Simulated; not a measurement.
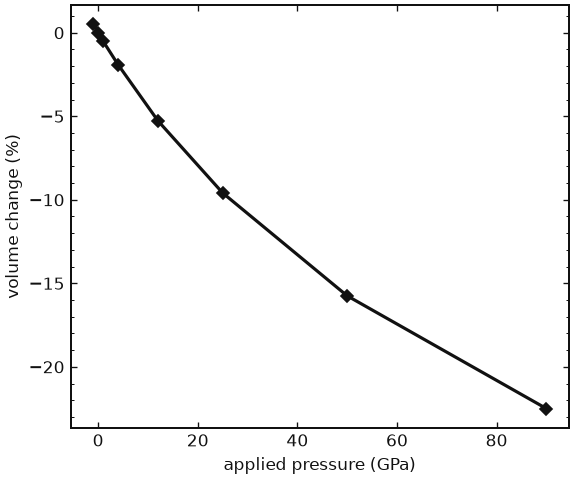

The picture above shows the volume change against applied pressure for CoPdO₂, space group R-3m (No. 166).

Structure:
```cif
data_structure
_symmetry_space_group_name_H-M 'P 1'
_symmetry_Int_Tables_number 1
_cell_length_a 6.1710
_cell_length_b 6.1710
_cell_length_c 6.1709
_cell_angle_alpha 26.818
_cell_angle_beta 26.818
_cell_angle_gamma 26.819
_cell_volume 42.18
loop_
_atom_site_label
_atom_site_type_symbol
_atom_site_fract_x
_atom_site_fract_y
_atom_site_fract_z
_atom_site_occupancy
Co1 Co 0.50000 0.50000 0.50000 1
Pd1 Pd 0.00000 0.00000 0.00000 1
O1 O 0.11280 0.11280 0.11280 1
O2 O 0.88720 0.88720 0.88720 1
```

How it was computed, with an electronic-structure code: volume, enthalpy and cell of a crystal along a series of hydrostatic pressures at zero temperature, keeping its symmetry; changes are against the given cell; the k mesh follows the cell and the gap; plane waves with PAW datasets, Γ-centred k mesh; energies extrapolated to zero smearing. Level: PBE, no spin polarisation.

wave cutoff 420 eV; occupations Gaussian; k mesh at zero pressure 18×18×18; smearing width at zero pressure 0.1 eV.

From this curve and the settings, what does the calculation give for the change of a and enthalpy change at the same points?

The change of a falls from 0.10 % at applied pressure −1 GPa to −4.34 % at 90 GPa. The enthalpy change rises from −0.07 eV/atom at applied pressure −1 GPa to 5.12 eV/atom at 90 GPa.

```tsv
applied pressure (GPa)	change of a (%)	enthalpy change (eV/atom)
-1	0.10	-0.07
0	0.00	0.00
1	-0.10	0.07
4	-0.37	0.26
12	-1.02	0.77
25	-1.84	1.56
50	-3.02	2.99
90	-4.34	5.12
```

Keep in mind: far from the equilibrium volume; no spin polarisation, a magnetic state may lie lower; odd electron count without spin.

Timing: 8 timed runs behind this (inputs of 4 atoms) took 66 s to 2.4 min of wall time each (median 97 s), on one thread of Intel Xeon 6975P-C (Granite Rapids). For example: PBE cell relaxation, 2.4 min. Launch command: `dft run input.yaml --threads 1 --pin off --max-ram 2560MiB --backend cpu --events-out ev --progress --plain --runs-dir out`. The hosts were shared, and the program was a development build.
